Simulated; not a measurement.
## Run report: SiO$_{2}$, geometry relaxation (part 2 of 2)

SiO$_{2}$ (R-3, 18 atoms in the cell); DFT r2SCAN, scalar-relativistic, plane waves, PAW, no spin polarisation; cutoff 500 eV, 6×6×6 k-mesh, Gaussian smearing of 0.02 eV. The structure derives from a Materials Project entry. It belongs to a series of runs on one base structure; here: the database's cell, atoms relaxed.

Geometry of the input (Å; fractional positions):
```
6.2459  3.6061  2.3709
-6.2459  3.6061  2.3709
0.0000  -7.2121  2.3709
Si 0.2144  0.7297  0.9430
Si 0.7297  0.9430  0.2144
Si 0.7856  0.2703  0.0570
Si 0.2703  0.0570  0.7856
Si 0.9430  0.2144  0.7297
Si 0.0570  0.7856  0.2703
O  0.5369  0.2227  0.9700
O  0.8342  0.1566  0.1961
O  0.0300  0.4631  0.7773
O  0.4631  0.7773  0.0300
O  0.8039  0.1658  0.8434
O  0.8434  0.8039  0.1658
O  0.1566  0.1961  0.8342
O  0.1658  0.8434  0.8039
O  0.1961  0.8342  0.1566
O  0.7773  0.0300  0.4631
O  0.2227  0.9700  0.5369
O  0.9700  0.5369  0.2227
```

Output, continued:
```
--- Forces (eV/Å), atoms counted from 1 ---
  atom   1  Si    -0.00244459    -0.00009395     0.00101104
  atom   2  Si     0.00114093     0.00216406     0.00101104
  atom   3  Si     0.00244459     0.00009395    -0.00101104
  atom   4  Si    -0.00114093    -0.00216406    -0.00101104
  atom   5  Si     0.00130366    -0.00207010     0.00101104
  atom   6  Si    -0.00130366     0.00207010    -0.00101104
  atom   7  O      0.00097221    -0.00107137    -0.00076379
  atom   8  O     -0.00303441    -0.00169314     0.00094715
  atom   9  O     -0.00044173    -0.00137764     0.00076379
  atom  10  O     -0.00097221     0.00107137     0.00076379
  atom  11  O     -0.00298351     0.00178130    -0.00094715
  atom  12  O     -0.00005090    -0.00347445    -0.00094715
  atom  13  O      0.00005090     0.00347445     0.00094715
  atom  14  O      0.00303441     0.00169314    -0.00094715
  atom  15  O      0.00298351    -0.00178130     0.00094715
  atom  16  O      0.00141394     0.00030627     0.00076379
  atom  17  O     -0.00141394    -0.00030627    -0.00076379
  atom  18  O      0.00044173     0.00137764    -0.00076379
  max |Σ_I F_I| component: 1.46e-18 eV/Å
--- Stress (GPa, compression-positive) ---
        0.116038      -0.000001      -0.000000
        0.000001       0.116038      -0.000000
       -0.000000      -0.000000      -0.009147
  P = ⅓ Tr σ = 0.0743 GPa (0.743 kbar)
--- Band table (eV; the first three rows and the last of 40) ---
  k-point 0: bands = ["-21.2291", "-20.3042", "-20.2830", "-20.2830", "-19.8552", "-19.8552", "-19.1896", "-19.1896", "-19.1849", "-19.1849", "-19.1689", "-19.1650", "-9.2757", "-9.2757", "-8.4216", "-8.4216", "-8.1839", "-6.5169", "-6.4671", "-6.3229", "-6.3229", "-6.1369", "-6.1369", "-5.4234", "-4.2890", "-4.2890", "-3.8789", "-3.4667", "-3.4070", "-3.4070", "-3.0716", "-3.0716", "-2.9706", "-2.6931", "-2.6931", "-2.6711", "-2.4025", "-2.4025", "-2.3201", "-1.9796", "-1.9250", "-1.9250", "-1.5880", "-1.5880", "-1.3254", "-1.2288", "-1.2288", "-0.9982", "5.5815", "8.9462", "8.9462", "9.2001", "9.2099", "9.2099", "9.2689", "9.4359", "9.5664", "9.5664", "10.0665", "10.1227", "10.1227", "10.3484", "10.3484", "10.7048", "10.9348", "10.9898"]
  k-point 1: bands = ["-21.1920", "-20.4164", "-20.3116", "-20.2892", "-19.8357", "-19.7487", "-19.2032", "-19.1926", "-19.1856", "-19.1766", "-19.1720", "-19.1635", "-9.4621", "-9.2886", "-8.4221", "-8.2024", "-8.1517", "-6.5157", "-6.4826", "-6.3437", "-6.2988", "-6.1380", "-6.0951", "-5.4758", "-4.2971", "-4.2624", "-3.8877", "-3.5116", "-3.4281", "-3.3962", "-3.0395", "-3.0354", "-2.9812", "-2.7346", "-2.6754", "-2.6542", "-2.4267", "-2.3955", "-2.3799", "-2.0131", "-1.9692", "-1.8993", "-1.6037", "-1.5384", "-1.3010", "-1.2415", "-1.2275", "-0.9798", "5.7719", "8.6963", "8.9078", "8.9746", "9.0513", "9.1166", "9.1985", "9.5781", "9.6608", "9.7314", "9.8442", "10.1354", "10.2475", "10.3369", "10.5838", "10.7489", "11.0095", "11.0757"]
  k-point 2: bands = ["-21.0871", "-20.6436", "-20.3277", "-20.2982", "-19.7973", "-19.6024", "-19.2239", "-19.2045", "-19.1854", "-19.1754", "-19.1672", "-19.1628", "-9.7042", "-9.3133", "-8.4355", "-8.2231", "-7.6886", "-6.6808", "-6.4272", "-6.3550", "-6.2682", "-6.1192", "-5.9854", "-5.6175", "-4.3148", "-4.1991", "-3.8991", "-3.5848", "-3.4828", "-3.3789", "-3.1063", "-2.9758", "-2.9156", "-2.7495", "-2.6315", "-2.5940", "-2.5134", "-2.4331", "-2.3819", "-2.1862", "-2.0307", "-1.8197", "-1.6494", "-1.5037", "-1.2438", "-1.2261", "-1.1891", "-0.9850", "6.2956", "7.9263", "8.7478", "8.8038", "9.0108", "9.0675", "9.1389", "9.5417", "9.6610", "9.7349", "10.0809", "10.1142", "10.3829", "10.4293", "10.5961", "11.0070", "11.1000", "11.1407"]
  k-point 39: bands = ["-20.8141", "-20.8141", "-20.3113", "-20.3113", "-20.2958", "-19.2735", "-19.1881", "-19.1780", "-19.1780", "-19.1609", "-19.1543", "-19.1543", "-10.4387", "-8.5299", "-8.5299", "-8.4716", "-6.9024", "-6.9024", "-6.3399", "-6.3399", "-6.2463", "-6.0236", "-6.0236", "-5.9238", "-4.4275", "-3.9093", "-3.9093", "-3.6200", "-3.4329", "-3.4329", "-3.2645", "-2.8641", "-2.8641", "-2.7860", "-2.5715", "-2.5715", "-2.5631", "-2.5631", "-2.2995", "-2.2133", "-2.0926", "-2.0926", "-2.0250", "-1.3819", "-1.3819", "-1.1053", "-1.1053", "-0.8641", "7.8161", "7.8410", "7.8410", "8.2811", "8.3297", "8.3297", "9.6376", "9.6376", "9.7586", "9.9093", "10.3266", "10.3266", "10.9966", "11.0262", "11.0598", "11.0598", "11.3572", "11.3572"]
--- Relaxed structure (4 steps of the walk, 4 accepted, 0 SCFs on fresh bases) ---
  F+E_penalty+E_count = -10680.29548598 eV   max|allowed force component| = 3.454e-3 eV/Å
  atoms:
    - { symbol: Si, position: [0.21457754950973545, 0.7305789924349202, 0.9440591283394684] }
    - { symbol: Si, position: [0.7305789924349202, 0.9440591283394681, 0.2145775495097355] }
    - { symbol: Si, position: [0.7854224504902645, 0.26942100756507986, 0.05594087166053169] }
    - { symbol: Si, position: [0.26942100756507964, 0.05594087166053169, 0.7854224504902643] }
    - { symbol: Si, position: [0.9440591283394681, 0.2145775495097354, 0.73057899243492] }
    - { symbol: Si, position: [0.055940871660531855, 0.7854224504902643, 0.2694210075650797] }
    - { symbol: O, position: [0.5362610288097766, 0.2204732506130177, 0.9691785342560555] }
    - { symbol: O, position: [0.8361826917216679, 0.15785751101532874, 0.19699840949357686] }
    - { symbol: O, position: [0.030821465743944454, 0.46373897119022345, 0.7795267493869822] }
    - { symbol: O, position: [0.46373897119022345, 0.7795267493869824, 0.030821465743944565] }
    - { symbol: O, position: [0.803001590506423, 0.1638173082783319, 0.842142488984671] }
    - { symbol: O, position: [0.8421424889846713, 0.8030015905064231, 0.16381730827833196] }
    - { symbol: O, position: [0.15785751101532872, 0.19699840949357697, 0.8361826917216679] }
    - { symbol: O, position: [0.16381730827833202, 0.8421424889846711, 0.803001590506423] }
    - { symbol: O, position: [0.19699840949357703, 0.8361826917216681, 0.15785751101532874] }
    - { symbol: O, position: [0.7795267493869823, 0.0308214657439444, 0.4637389711902234] }
    - { symbol: O, position: [0.22047325061301748, 0.9691785342560554, 0.5362610288097764] }
    - { symbol: O, position: [0.9691785342560554, 0.5362610288097764, 0.22047325061301754] }
```

Trajectory as extended XYZ (Å, eV, eV/Å), 4 frames, from step=1 to step=4:
```
18
Lattice="6.2459 3.6061 2.3709 -6.2459 3.6061 2.3709 0.0000 -7.2121 2.3709" Properties=species:S:1:pos:R:3:forces:R:3 step=1 energy=-10680.29467
Si   -3.2189   -3.3964    4.4741   -0.0013  -0.0278   0.0074
Si   -1.3319    4.4859    4.4741   -0.0234   0.0150   0.0074
Si    3.2189    3.3964    2.6385    0.0013   0.0278  -0.0074
Si    1.3319   -4.4859    2.6385    0.0234  -0.0150  -0.0074
Si    4.5509   -1.0895    4.4741    0.0247   0.0128   0.0074
Si   -4.5509    1.0895    2.6385   -0.0247  -0.0128  -0.0074
O     1.9626   -4.2566    4.1008   -0.0141  -0.0073  -0.0069
O     4.2325    2.1585    2.8139    0.0121  -0.0079   0.0131
O    -2.7050   -3.8280    3.0118   -0.0134   0.0086   0.0069
O    -1.9626    4.2566    3.0118    0.0141   0.0073   0.0069
O     3.9855   -2.5862    4.2986   -0.0008  -0.0144  -0.0131
O     0.2469    4.7446    4.2986    0.0129   0.0065  -0.0131
O    -0.2469   -4.7446    2.8139   -0.0129  -0.0065   0.0131
O    -4.2325   -2.1585    4.2986   -0.0121   0.0079  -0.0131
O    -3.9855    2.5862    2.8139    0.0008   0.0144   0.0131
O     4.6677   -0.4286    3.0118   -0.0008  -0.0159   0.0069
O    -4.6677    0.4286    4.1008    0.0008   0.0159  -0.0069
O     2.7050    3.8280    4.1008    0.0134  -0.0086  -0.0069
18
Lattice="6.2459 3.6061 2.3709 -6.2459 3.6061 2.3709 0.0000 -7.2121 2.3709" Properties=species:S:1:pos:R:3:forces:R:3 step=2 energy=-10680.29480
Si   -3.2191   -3.3970    4.4747    0.0017  -0.0219   0.0068
Si   -1.3323    4.4863    4.4747   -0.0199   0.0095   0.0068
Si    3.2191    3.3970    2.6378   -0.0017   0.0219  -0.0068
Si    1.3323   -4.4863    2.6378    0.0199  -0.0095  -0.0068
Si    4.5514   -1.0893    4.4747    0.0181   0.0125   0.0068
Si   -4.5514    1.0893    2.6378   -0.0181  -0.0125  -0.0068
O     1.9630   -4.2566    4.1000   -0.0067  -0.0051  -0.0031
O     4.2325    2.1591    2.8144    0.0117  -0.0089   0.0123
O    -2.7049   -3.8283    3.0125   -0.0078   0.0032   0.0031
O    -1.9630    4.2566    3.0125    0.0067   0.0051   0.0031
O     3.9861   -2.5859    4.2981   -0.0018  -0.0146  -0.0123
O     0.2465    4.7450    4.2981    0.0136   0.0057  -0.0123
O    -0.2465   -4.7450    2.8144   -0.0136  -0.0057   0.0123
O    -4.2325   -2.1591    4.2981   -0.0117   0.0089  -0.0123
O    -3.9861    2.5859    2.8144    0.0018   0.0146   0.0123
O     4.6678   -0.4283    3.0125    0.0011  -0.0083   0.0031
O    -4.6678    0.4283    4.1000   -0.0011   0.0083  -0.0031
O     2.7049    3.8283    4.1000    0.0078  -0.0032  -0.0031
18
Lattice="6.2459 3.6061 2.3709 -6.2459 3.6061 2.3709 0.0000 -7.2121 2.3709" Properties=species:S:1:pos:R:3:forces:R:3 step=3 energy=-10680.29511
Si   -3.2201   -3.3993    4.4770    0.0048   0.0089  -0.0079
Si   -1.3338    4.4884    4.4770    0.0053  -0.0086  -0.0079
Si    3.2201    3.3993    2.6356   -0.0048  -0.0089   0.0079
Si    1.3338   -4.4884    2.6356   -0.0053   0.0086   0.0079
Si    4.5540   -1.0890    4.4770   -0.0101  -0.0003  -0.0079
Si   -4.5540    1.0890    2.6356    0.0101   0.0003   0.0079
O     1.9652   -4.2570    4.0972    0.0089  -0.0048  -0.0042
O     4.2337    2.1613    2.8173   -0.0035   0.0033   0.0071
O    -2.7041   -3.8304    3.0153    0.0003  -0.0100   0.0042
O    -1.9652    4.2570    3.0153   -0.0089   0.0048   0.0042
O     3.9886   -2.5858    4.2952    0.0011   0.0047  -0.0071
O     0.2451    4.7471    4.2952   -0.0046  -0.0014  -0.0071
O    -0.2451   -4.7471    2.8173    0.0046   0.0014   0.0071
O    -4.2337   -2.1613    4.2952    0.0035  -0.0033  -0.0071
O    -3.9886    2.5858    2.8173   -0.0011  -0.0047   0.0071
O     4.6693   -0.4266    3.0153    0.0085   0.0053   0.0042
O    -4.6693    0.4266    4.0972   -0.0085  -0.0053  -0.0042
O     2.7041    3.8304    4.0972   -0.0003   0.0100  -0.0042
18
Lattice="6.2459 3.6061 2.3709 -6.2459 3.6061 2.3709 0.0000 -7.2121 2.3709" Properties=species:S:1:pos:R:3:forces:R:3 step=4 energy=-10680.29549
Si   -3.2229   -3.4004    4.4790   -0.0024  -0.0001   0.0010
Si   -1.3334    4.4913    4.4790    0.0011   0.0021   0.0010
Si    3.2229    3.4004    2.6335    0.0024   0.0001  -0.0010
Si    1.3334   -4.4913    2.6335   -0.0011  -0.0021  -0.0010
Si    4.5563   -1.0909    4.4790    0.0013  -0.0021   0.0010
Si   -4.5563    1.0909    2.6335   -0.0013   0.0021  -0.0010
O     1.9724   -4.2610    4.0919    0.0010  -0.0011  -0.0008
O     4.2367    2.1638    2.8238   -0.0030  -0.0017   0.0010
O    -2.7040   -3.8386    3.0207   -0.0004  -0.0014   0.0008
O    -1.9724    4.2610    3.0207   -0.0010   0.0011   0.0008
O     3.9923   -2.5872    4.2888   -0.0030   0.0018  -0.0010
O     0.2445    4.7510    4.2888   -0.0001  -0.0035  -0.0010
O    -0.2445   -4.7510    2.8238    0.0001   0.0035   0.0010
O    -4.2367   -2.1638    4.2888    0.0030   0.0017  -0.0010
O    -3.9923    2.5872    2.8238    0.0030  -0.0018   0.0010
O     4.6763   -0.4224    3.0207    0.0015   0.0003   0.0008
O    -4.6763    0.4224    4.0919   -0.0015  -0.0003  -0.0008
O     2.7040    3.8386    4.0919    0.0004   0.0014  -0.0008
```

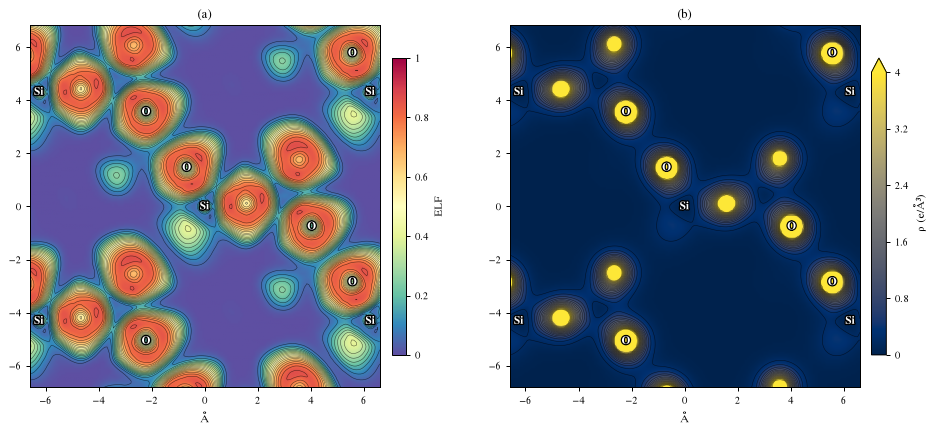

Fig. 1: (a) electron localisation function; (b) valence charge density (pseudo) on the (011̄) plane of the conventional cell. The density dies away to nearly zero in the voids. Core electrons are frozen (PAW), so the fields are smoothed inside the atomic spheres.

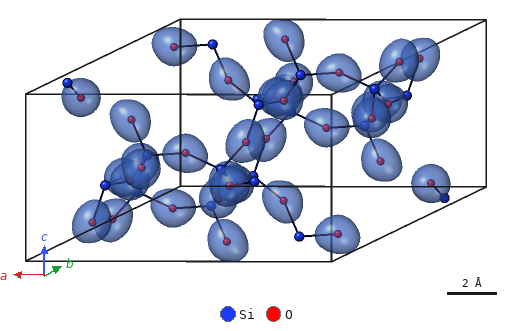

Fig. 2: Isosurface of the valence pseudo-density at 0.8 e/Å³ (blue), seen at an oblique angle. Sticks mark near contacts. The outline is the cell set on symmetry axes. At this value the density breaks into separate islands; it holds about 65 % of the electrons treated as valence. On the grid the lowest density along these lines, outside the cores, is 1.1 e/Å³ (Si–O, 1.61 Å).

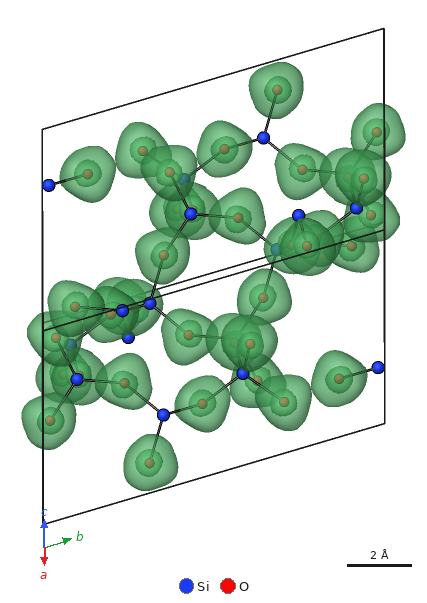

Fig. 3: Isosurface of the ELF at 0.75 (green), seen at an oblique angle. Only the valence region is drawn (cores and ρ < 0.01 e/Å³ removed). Sticks mark near contacts. The outline is the cell set on symmetry axes. Values along the shortest contacts: Si–O (1.61 Å): the ELF peaks at about 0.85 between the atoms (a shared but strongly polarised pair).

Key numbers:

```csv
quantity,value
outcome,converged
space group (tolerance 0.01 Å),R-3 (148)
electrons treated,96
free energy,−10680.2955 eV
Fermi energy,2.359 eV
gap on the k-point mesh,6.45 eV
pressure,0.07 GPa
final volume,320.39 Å³
largest force (length of the vector) at the end,0.004 eV/Å
final cell,"a = 7.592 Å, b = 7.592 Å, c = 7.592 Å, α = 110.71°, β = 110.71°, γ = 110.71°"
hardware,"4 threads of Intel Xeon @ 2.50GHz (Skylake/Cascade Lake), 189 GiB of memory available, shared host"
wall time,4.3 min (CPU time 16 min)
peak memory,2.5 GiB
```

Notes:

Warnings of the run: the SCF threshold is looser than advised for the printed stress; the exchange-correlation potential is rough where the density is thin.
